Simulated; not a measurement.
Run report: TiO, single-point calculation (part 1 of 2)

The run: single-point calculation of TiO (Pm-3m, 6 atoms in the cell). Method and program: DFT r2SCAN, scalar-relativistic, plane waves, PAW, spin-polarised.

The structure derives from a Materials Project entry. It belongs to a series of runs on one base structure; here: volume fm: 0.8 V/V0. Figures and captions count atoms from 1; the log counts them from 0 in places.

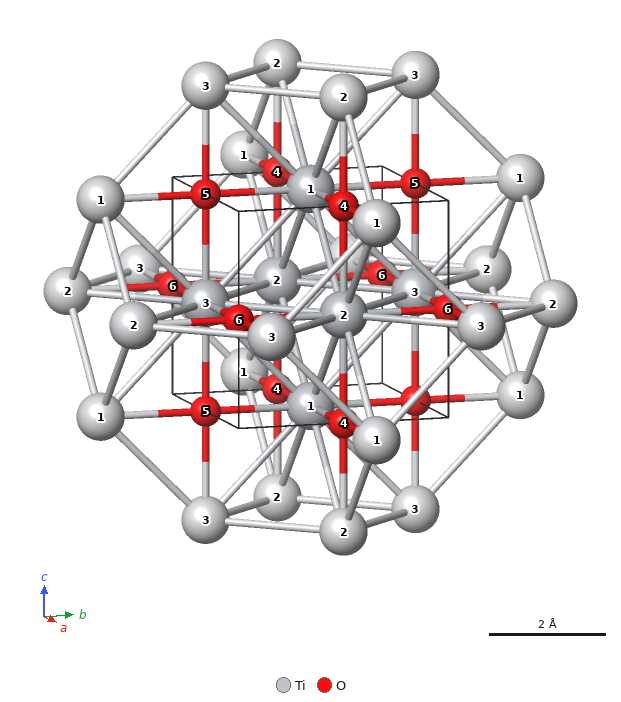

Figure 1. The structure as given in the input (ball-and-stick view of the cell of the calculation, seen slightly off an axis; neighbours outside the cell are drawn fainter; atoms are numbered from 1 in the order of the input). An atom can appear more than once, as a periodic image. Near neighbours in the periodic cell (some may lie outside the picture): Ti has 4 O at 1.90 Å and 8 Ti at 2.68 Å; O has 4 Ti at 1.90 Å.

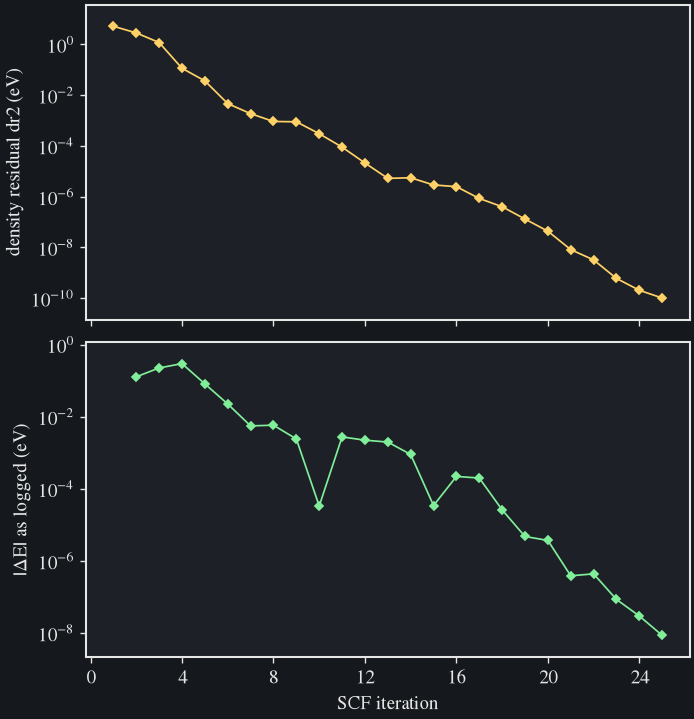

Figure 2. Convergence of the self-consistent field: density residual dr2 and size of the energy change against the SCF iteration. The residual falls almost steadily, with no more than small rises.

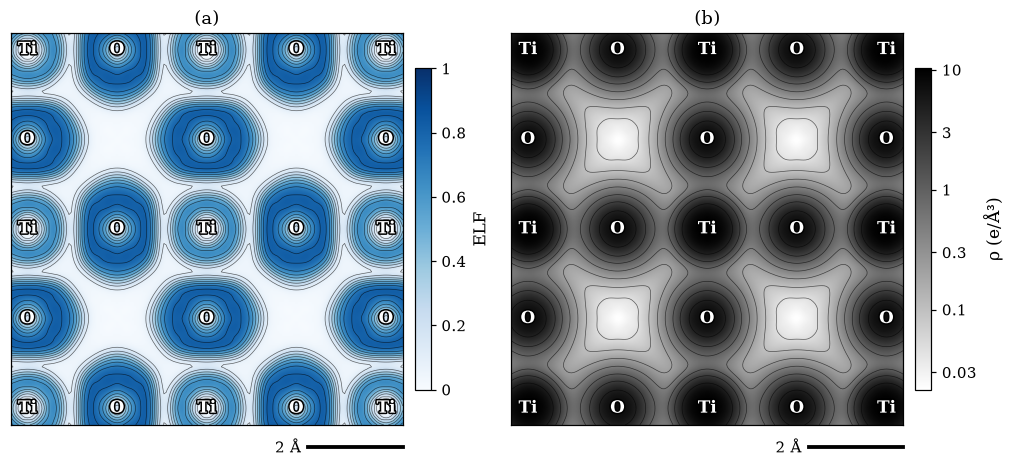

Figure 3. (a) ELF; (b) valence charge density (pseudo) on the (100) plane of the conventional cell. Ti–O (1.90 Å): the density is about 0.75 e/Å³ at the midpoint; the ELF is about 0.15 at the midpoint; no shared pair; the contact is polar. Away from the nuclei the density in this plane falls to 0.02 e/Å³ at its lowest. The strong features right at Ti lie inside the PAW spheres (semicore, d or f shells) and say nothing about bonding. The plotted fields are those of the smooth pseudo-waves, so they aren't physical inside the PAW spheres.

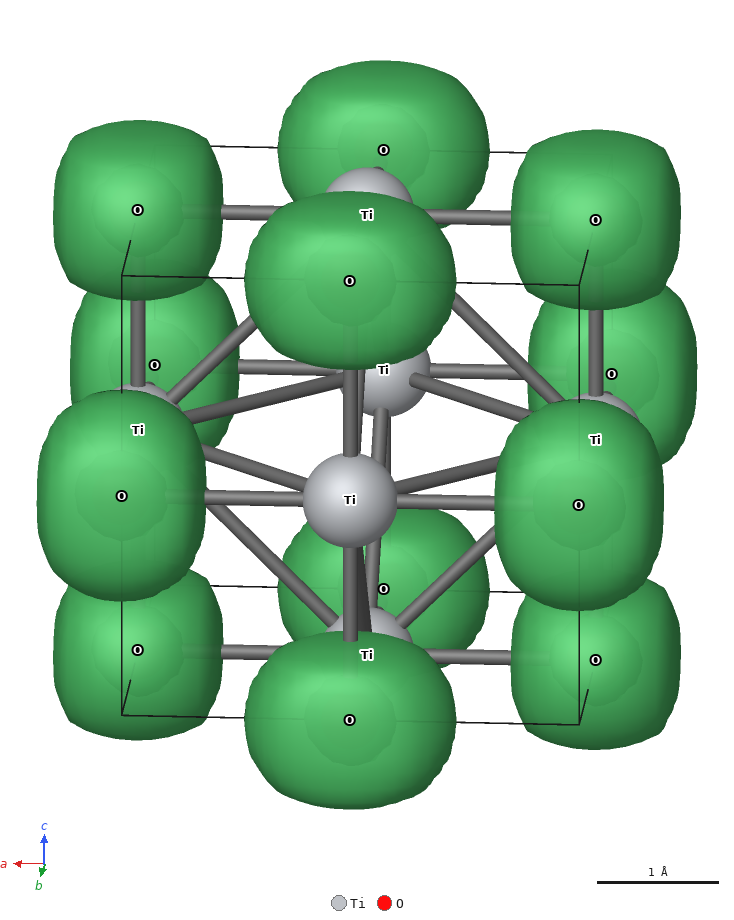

Figure 4. Isosurface of the electron localisation function at 0.7 (green), seen at an oblique angle. Core shells and regions of very low density are left out. Sticks mark near contacts. The outline is the cell set on symmetry axes. Values along some short contacts: Ti–O (1.90 Å): the ELF is about 0.15 at the midpoint (a polar contact without a shared pair, in a metal). Ti–Ti (2.68 Å): the ELF is about 0.20 at the midpoint (no shared electron pair).

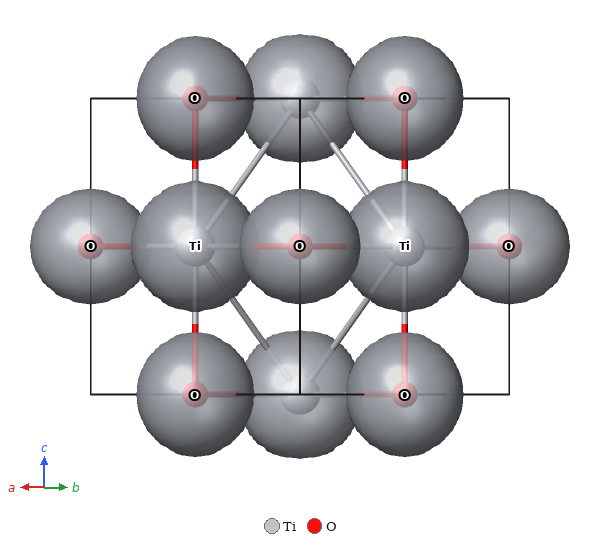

Figure 5. Isosurface of the valence pseudo-density at 1 e/Å³ (grey), seen along [110]. Sticks mark near contacts. The outline is the cell set on symmetry axes. At this value the density breaks into separate islands; it holds about 75 % of the electrons treated as valence (semicore included). It is pinched off along the Ti–O (1.90 Å) and Ti–Ti (2.68 Å) contacts. On the grid the lowest density along these lines, outside the cores, is 0.75 e/Å³ (Ti–O, 1.90 Å) and 0.27 e/Å³ (Ti–Ti, 2.68 Å).

These pictures come from the run below.

### Input file
```yaml
crystal:
  lattice:
    - [3.7937265111, 0.0, 0.0]
    - [0.0, 3.7937265111, 0.0]
    - [0.0, 0.0, 3.7937265111]
  atoms:
    - { symbol: Ti, position: [0.5, 0.5, 0.0], spin: 1.0 }
    - { symbol: Ti, position: [0.0, 0.5, 0.5] }
    - { symbol: Ti, position: [0.5, 0.0, 0.5] }
    - { symbol: O, position: [0.0, 0.5, 0.0] }
    - { symbol: O, position: [0.5, 0.0, 0.0] }
    - { symbol: O, position: [0.0, 0.0, 0.5] }
basis:
  ecutwfc: 500
kpoints:
  mp_grid: { grid: [10, 10, 10] }
hamiltonian:
  xc: r2scan
scf:
  occupations: { method: gaussian, width: 0.1 }
  lower_state_search: "off"
output:
  forces: true
  stress: true
  eigenvalues: true
  populations: true
  write_density: true
  write_potential: true
  elf: true
  volumetric_format: npy
magnetization:
  spin_polarized: true
```

Launched with:
```bash
dft run input.yaml --threads 1 --pin off --max-ram 2560MiB --backend cpu --events-out ev --progress --plain --runs-dir out
```

### Log
```
Engine: dft, x86_64-unknown-linux-gnu
Pseudopotentials: kind: paw
Pseudopotential: Ti, paw, valence charge 12, recommended cutoff 500 eV (meta_gga), Ti.paw
Pseudopotential: O, paw, valence charge 6, recommended cutoff 500 eV (meta_gga), O.paw
Functional definition: r2SCAN
  parameter k0 = 0.174
  parameter k1 = 0.065
  parameter a1 = 4.9479
  exchange = r2scan_x(k0 = k0, k1 = k1, a1 = a1)
  correlation = r2scan_c
Crystal: 6 atoms, lattice volume = 54.601 Å³
Basis set: ecut = 500 eV, 1357 PW (Γ), exchange–correlation on 120×120×120 points (64 copies of the dense FFT grid, shifted against one another)
Bands: 34, of which v1, the nominal top of the filled ones, is band 27 counted from 1 (26 counted from 0)
Symmetry: 16 space group operations
Space group: P4/mmm (ITA 123), of the structure as read, at distance tolerance 3.8e-5 Å
Magnetic group: BNS 123.339 (UNI 999), of the structure as read, at distance tolerance 3.8e-5 Å
k-points: 126 of 1000
Non-local potential: Ti, projectors of the file, l = 0: 3, l = 1: 2, l = 2: 3, l = 3: 1
Non-local potential: O, projectors of the file, l = 0: 2, l = 1: 2, l = 2: 1
PAW form: soft (Blöchl's): semilocal exchange-correlation on the pseudo side does not see the compensation charge
PAW frozen core: Ti, regenerated for the run's functional (the file was generated under x = pbe(κ = 0.804, μ = 0.2195149727645171), c = pbe(β = 0.06672455060314922))
PAW frozen core: O, regenerated for the run's functional (the file was generated under x = pbe(κ = 0.804, μ = 0.2195149727645171), c = pbe(β = 0.06672455060314922))
PAW one-centre angular grid: Ti, 590 points (default); XC on 160 Gauss nodes
PAW one-centre angular grid: O, 302 points (default); XC on 160 Gauss nodes
Initial density: superposition of atomic densities (chi_scale 0.1, normalization cell, long waves kept (reshape's long-wave potential 0.01 eV rms))
Starting moments: Σ|m| = 1 μB on 1 of 6 sites
Initial wavefunctions: pseudopotential atomic-orbital guess
Functional: x = r2scan, c = r2scan; τ floored in thin density (d = 2e-4 eV/Å³)
```

Cost: the r2SCAN single point behind this (6 atoms in its input) took 5.3 min (wall time) on one thread of Intel Xeon at 2.5 GHz (Skylake/Cascade Lake), with a peak memory of 0.79 GiB. The host was shared, and the program was a development build.
